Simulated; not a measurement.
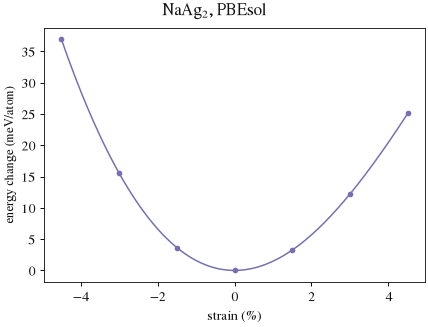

Plotted: energy change against strain for NaAg₂, space group Fd-3m (No. 227).

Cell as given: a = 5.551 Å, b = 5.551 Å, c = 5.551 Å, α = 60.00°, β = 60.00°, γ = 60.00°; 6 atoms.

Calculation: energy, stress and cell of a relaxed crystal along a series of strains, atoms and what the cell freedom names relaxed within the symmetry; plane waves with PAW datasets, Γ-centred k mesh; energies extrapolated to zero smearing. Level: PBEsol, no spin polarisation.

```json
{"setting": "wave cutoff", "value": "420 eV"}
{"setting": "k mesh", "value": "8×8×8"}
{"setting": "occupations", "value": "Gaussian"}
{"setting": "smearing width", "value": "0.1 eV"}
{"setting": "strain kind", "value": "biaxial in the ab plane"}
{"setting": "cell freedom", "value": "length and tilt of c free"}
```

Does the undistorted structure sit at the bottom of the curve?

Answer. Yes: the energy rises on both sides of the starting structure, which is therefore a minimum along this path.

Is there a gap?

Answer. No, the levels on the k mesh show a metal at every point.

Wall-clock times with 6 atoms in the input: PBEsol single point, 10 s; PBEsol cell relaxation (6 runs), 66 s to 1.7 min each. They ran on one thread of Arm Neoverse V2. Each time covers all that its run computed. The hosts were shared, so the times are rough. The program was a development build.
